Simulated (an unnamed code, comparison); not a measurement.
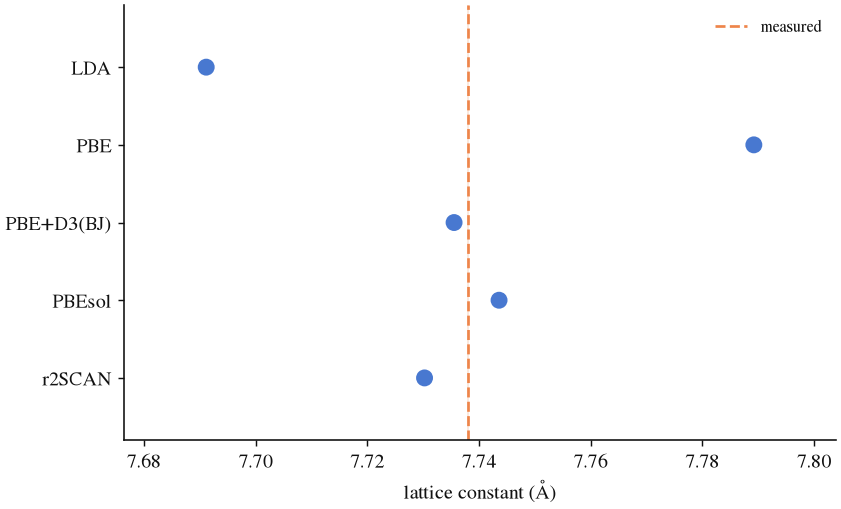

The plot gives the computed lattice constant a (Fd-3m, standard setting) by several levels of theory beside the measured value for Si₃N₄ (cubic spinel (gamma)), space group Fd-3m (No. 227).

Method: density functional and related methods for the ideal system with static nuclei, beside a published experiment (unnamed code).

The measurement: quoted from earlier experiment.

Settings: LDA: 420 eV, k mesh 6×6×6, own relaxed cell; PBE: 420 eV, k mesh 6×6×6, own relaxed cell; PBE+D3(BJ): 420 eV, k mesh 6×6×6, own relaxed cell; PBEsol: 420 eV, k mesh 6×6×6, own relaxed cell; r2SCAN: 500 eV, k mesh 6×6×6, own relaxed cell.

### What is the measured value?

The measured value is 7.7381 ± 0.0002 Å.

### Which level comes nearest, and how far is each from the measurement?

Nearest: PBE+D3(BJ). From nearest to farthest: PBE+D3(BJ) 7.736 (under 0.05 % off); PBEsol 7.744 (+0.1 %); r2SCAN 7.730 (−0.1 %); LDA 7.691 (−0.6 %); PBE 7.789 (+0.7 %) (values in Å).

### Do the levels err to one side?

The measurement lies within the span of the levels: LDA falls short and PBE overshoots, the usual pattern of over- and underbinding.

Keep in mind: measured value quoted from an earlier experiment; about the measurement: Experimental value from earlier work, listed for comparison; about the measurement and the calculation: same cubic cell edge of the spinel phase, measured on a powder against a static-nuclei cell; runs made as convergence tests (coarser mesh, lower cutoff, thinner slab) are left out here.

Notes kept with the whole set of runs made for this paper; some concern runs or levels that aren't shown here:
- The levels marked 'coarse k mesh' or 'cutoff lowered' are unconverged on purpose, to show what the saving costs.
- The runs used are flagged as follows: the SCF threshold is loose for the stress (PBE eos on 6×6×6, r2SCAN eos on 6×6×6, PBE, coarse k mesh eos on 2×2×2).

Run times: 14 of the runs behind this (unnamed code; inputs of 14 atoms) needed 0.53 s to 1.8 min of wall time each (median 9.5 s), on 1 to 4 threads of various AMD EPYC, Arm Neoverse and Intel Xeon processors. Of these: PBEsol single point, 2.1 s on 4 threads; r2SCAN single point, 2.7 s on 4 threads; LDA cell relaxation, 16 s on 4 threads; PBEsol cell relaxation (2 runs), 9.9 to 23 s each on 4 threads; r2SCAN cell relaxation, 19 s on 4 threads; PBEsol elastic-constant run, 1.8 min on 4 threads. The times give a sense of scale, and aren't a controlled comparison. The hosts were shared, and the unnamed code was a development build.
